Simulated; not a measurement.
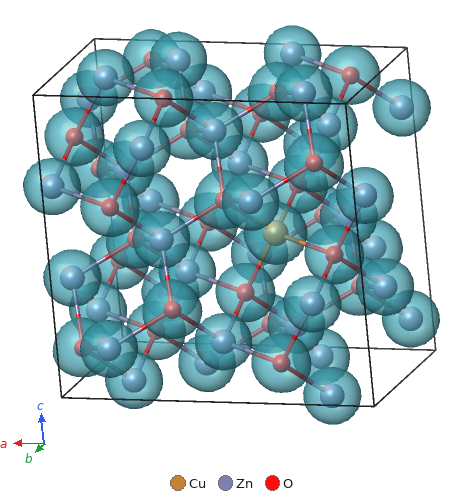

The picture shows: Zn23CuO24 (cell with a defect). Isosurface of the valence charge density (pseudo) at 0.8 e/Å³ (cyan), seen at an oblique angle. Sticks mark near contacts.

Spin-polarised.

Computed with DFT PBE, scalar-relativistic, plane waves, PAW.

Input

```
crystal:
  lattice:
    - [-3.2793907958, 5.6800714764, 5.2932332175]
    - [-3.2793907959, -5.6800714763, 5.2932332175]
    - [6.5587815918, -1.0e-10, 5.2932332175]
  atoms:
    - { symbol: Cu, position: [0.3335348034, 0.6668681368, 0.5002014701], spin: 2.0 }
    - { symbol: Zn, position: [0.6668681368, 0.5002014701, 0.3335348034] }
    - { symbol: Zn, position: [0.0002014701, 0.8335348034, 0.6668681368] }
    - { symbol: Zn, position: [0.1668681368, 0.5002014701, 0.8335348034] }
    - { symbol: Zn, position: [0.5002014701, 0.8335348034, 0.1668681368] }
    - { symbol: Zn, position: [0.1668681368, 0.0002014701, 0.3335348034] }
    - { symbol: Zn, position: [0.5002014701, 0.3335348034, 0.6668681368] }
    - { symbol: Zn, position: [0.8335348034, 0.6668681368, 0.0002014701] }
    - { symbol: Zn, position: [0.8335348034, 0.1668681368, 0.5002014701] }
    - { symbol: Zn, position: [0.3335348034, 0.1668681368, 0.0002014701] }
    - { symbol: Zn, position: [0.6668681368, 0.0002014701, 0.8335348034] }
    - { symbol: Zn, position: [0.0002014701, 0.3335348034, 0.1668681368] }
    - { symbol: Zn, position: [0.3335348034, 0.5002014701, 0.1668681368] }
    - { symbol: Zn, position: [0.6668681368, 0.3335348034, 0.0002014701] }
    - { symbol: Zn, position: [0.0002014701, 0.6668681368, 0.3335348034] }
    - { symbol: Zn, position: [0.1668681368, 0.3335348034, 0.5002014701] }
    - { symbol: Zn, position: [0.5002014701, 0.6668681368, 0.8335348034] }
    - { symbol: Zn, position: [0.1668681368, 0.8335348034, 0.0002014701] }
    - { symbol: Zn, position: [0.5002014701, 0.1668681368, 0.3335348034] }
    - { symbol: Zn, position: [0.8335348034, 0.5002014701, 0.6668681368] }
    - { symbol: Zn, position: [0.8335348034, 0.0002014701, 0.1668681368] }
    - { symbol: Zn, position: [0.3335348034, 0.0002014701, 0.6668681368] }
    - { symbol: Zn, position: [0.6668681368, 0.8335348034, 0.5002014701] }
    - { symbol: Zn, position: [0.0002014701, 0.1668681368, 0.8335348034] }
    - { symbol: O, position: [0.4599018632, 0.7932351966, 0.6265685299] }
    - { symbol: O, position: [0.7932351966, 0.6265685299, 0.4599018632] }
    - { symbol: O, position: [0.1265685299, 0.9599018632, 0.7932351966] }
    - { symbol: O, position: [0.2932351966, 0.6265685299, 0.9599018632] }
    - { symbol: O, position: [0.6265685299, 0.9599018632, 0.2932351966] }
    - { symbol: O, position: [0.2932351966, 0.1265685299, 0.4599018632] }
    - { symbol: O, position: [0.6265685299, 0.4599018632, 0.7932351966] }
    - { symbol: O, position: [0.9599018632, 0.7932351966, 0.1265685299] }
    - { symbol: O, position: [0.9599018632, 0.2932351966, 0.6265685299] }
    - { symbol: O, position: [0.4599018632, 0.2932351966, 0.1265685299] }
    - { symbol: O, position: [0.7932351966, 0.1265685299, 0.9599018632] }
    - { symbol: O, position: [0.1265685299, 0.4599018632, 0.2932351966] }
    - { symbol: O, position: [0.4599018632, 0.6265685299, 0.2932351966] }
    - { symbol: O, position: [0.7932351966, 0.4599018632, 0.1265685299] }
    - { symbol: O, position: [0.1265685299, 0.7932351966, 0.4599018632] }
    - { symbol: O, position: [0.2932351966, 0.4599018632, 0.6265685299] }
    - { symbol: O, position: [0.6265685299, 0.7932351966, 0.9599018632] }
    - { symbol: O, position: [0.2932351966, 0.9599018632, 0.1265685299] }
    - { symbol: O, position: [0.6265685299, 0.2932351966, 0.4599018632] }
    - { symbol: O, position: [0.9599018632, 0.6265685299, 0.7932351966] }
    - { symbol: O, position: [0.9599018632, 0.1265685299, 0.2932351966] }
    - { symbol: O, position: [0.4599018632, 0.1265685299, 0.7932351966] }
    - { symbol: O, position: [0.7932351966, 0.9599018632, 0.6265685299] }
    - { symbol: O, position: [0.1265685299, 0.2932351966, 0.9599018632] }
  host:
    lattice:
      - [3.2793907959, 0.0, 0.0]
      - [-1.6396953979, 2.8400357382, 0.0]
      - [0.0, 0.0, 5.2932332175]
    atoms:
      - { symbol: Zn, position: [0.6666666667, 0.3333333333, 0.5006044103] }
      - { symbol: Zn, position: [0.3333333333, 0.6666666667, 0.0006044103] }
      - { symbol: O, position: [0.6666666667, 0.3333333333, 0.8797055897] }
      - { symbol: O, position: [0.3333333333, 0.6666666667, 0.3797055897] }
basis:
  ecutwfc: 420
  xc_grid: 2
kpoints:
  mp_grid: { grid: [2, 2, 2], shift: [0.5, 0.5, 0.5] }
hamiltonian:
  xc: pbe
scf:
  occupations: { method: gaussian, width: 0.01 }
output:
  forces: true
  stress: false
  eigenvalues: true
  populations: true
  charged_corrections:
    defect_position: [0.3335348, 0.66686814, 0.50020147]
    epsilon: [[10.5527, 0.0, 0.0], [0.0, 10.5527, 0.0], [0.0, 0.0, 11.5861]]
  write_density: true
  write_potential: true
  elf: true
  volumetric_format: npy
magnetization:
  spin_polarized: true
relax:
  adjacent_minimum: "off"
  f_tol: 0.025
  max_steps: 45
```

Run with:

```sh
dft run input.yaml --threads 4 --pin off --max-ram 6144MiB --backend cpu --events-out ev --progress --plain --runs-dir out
```

The fields are those of the relaxed geometry.

Which contacts does the surface bridge?

At this value the density breaks into separate islands; it holds about 75 % of the electrons treated as valence (semicore included). It bridges none of the near contacts. It is pinched off along the shortest Zn–O (1.99 Å) and Cu–O (2.00 Å) contacts. On the grid the lowest density along these lines, outside the cores, is 0.58 e/Å³ (Zn–O, 1.99 Å) and 0.57 e/Å³ (Cu–O, 2.00 Å).

A run of the PBE relaxation behind this (48 atoms in its input) took 4.1 min on 4 threads of Arm Neoverse V2, with a peak memory of 3.1 GiB. The machine was shared, so the time is rough. The program was a development build.
